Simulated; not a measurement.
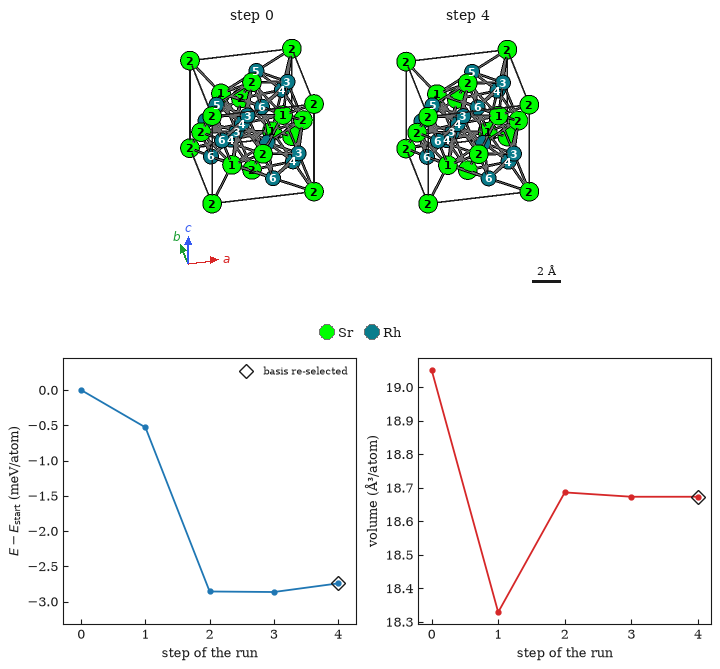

First and last geometry of a relaxation of solid SrRh2 (set up in Fd-3m), with the history of the run. A ball-and-stick model of the conventional cell (4 times the calculation's cell), seen from a free direction. Lengths and directions refer to the drawn axes.

Computed with an electronic-structure code, DFT PBE+D3(BJ), scalar-relativistic, plane waves, PAW. (plane-wave cutoff 420 eV; k-point mesh 8 × 8 × 8; occupations gaussian; smearing width 0.1 eV; no spin polarisation; cell and atoms relaxed; force threshold 0.01 eV/Å; at most 80 steps)

Read the history and describe the run.

Answer. It converged. No atom moves by more than 0.005 Å relative to the cell. The volume changes by −2.0 %, with a = b = c 7.704 → 7.653 Å (−0.7 %). Among the contacts that change: Sr1–Sr2 3.336 → 3.314 Å, Sr1–Rh3 3.194 → 3.173 Å, Rh3–Rh4 2.724 → 2.706 Å. The space group stays Fd-3m (No. 227). After 3 accepted moves (4 points after the start) the energy has fallen by 2.7 meV per atom. All forces vanish by symmetry, so only the cell relaxes. The pressure goes from −2.28 to 0.00 GPa. At 1 point the geometry stayed and the basis and grid were re-selected for the new cell (energy shift of 0.1 meV per atom at most each time). Cost: 70 s on 1 thread of Arm Neoverse V1, with other jobs on the host, peak memory 0.43 GiB.
